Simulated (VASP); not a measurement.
System: SrC₂, space group R-3m, 3 atoms in the primitive cell; a = 5.035 Å, c = 6.920 Å (hexagonal axes). Starting point: HSE06, VASP PAW PBE potentials, release 64 (Sr_sv_GW, C_GW), no spin polarisation, no spin-orbit coupling, 4×4×4 k mesh, 450 eV cutoff, Gaussian smearing of 0.01 eV (VASP 6.6.1). Many-body step: G0W0 with GW iterations 1, cutoff of the response function 100 eV, frequency points 50 and empty bands 114.

In HSE06 the smallest gap over these k points is 2.99 eV, with direct gaps of 3.56 eV at Γ, 4.13 eV at F and 5.15 eV at (−0.25, 0.50, 0.25).

What does G0W0 give?

Over the k points that were corrected, the smallest gap goes from 2.99 eV in HSE06 ((−0.25, 0.50, 0.25) to Γ) to 3.80 eV in G0W0 ((−0.25, 0.50, 0.25) to Γ), a change of +0.81 eV (+27 %). Counted from the valence top, the lowest empty level moves by +0.81 eV at Γ, +0.78 eV at F and +0.88 eV at (−0.25, 0.50, 0.25); over the 13 points that were corrected the shifts run from +0.78 to +0.99 eV: a spread of 0.21 eV on a mean of 0.85 eV, so one scissor shift describes this level only roughly. The top filled level also moves against the valence top, by −0.19 eV at L. The quasiparticle weight (renormalisation factor) lies between 0.77 and 0.82 for the top filled and first empty levels.

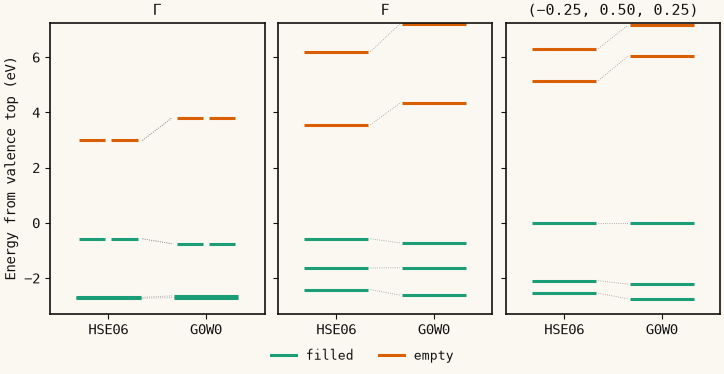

Levels at Γ, F and (−0.25, 0.50, 0.25) in HSE06 and in G0W0, each set counted from its own valence top. In reduced coordinates of the cell that was run, F is (0.5, 0.5, 0).

```
            k point  HSE06 direct gap (eV)  G0W0 direct gap (eV)
                  Γ                   3.56                  4.55
                  F                   4.13                  5.05
(−0.25, 0.50, 0.25)                   5.15                  6.03
```

The k mesh is coarse (spacing up to 0.43 Å⁻¹), so the values aren't converged, least of all with exact exchange. Bands, screening cutoff and mesh are small and nothing is extrapolated, so the quasiparticle values aren't converged. The PAW data sets were made with another functional. The cell comes from a database of computed structures, and whether it is the stable form of this composition wasn't checked. The cell was derived from a database entry in an earlier step, so it needn't be the measured one.

Timing: the VASP run behind this (3 atoms in its input) took 16 min (wall time) on one MPI rank of Intel Xeon Platinum 8488C (Sapphire Rapids). Launch command: `mpirun -np 1 vasp_std > vasp.out`. The host was shared, so the time is rough.
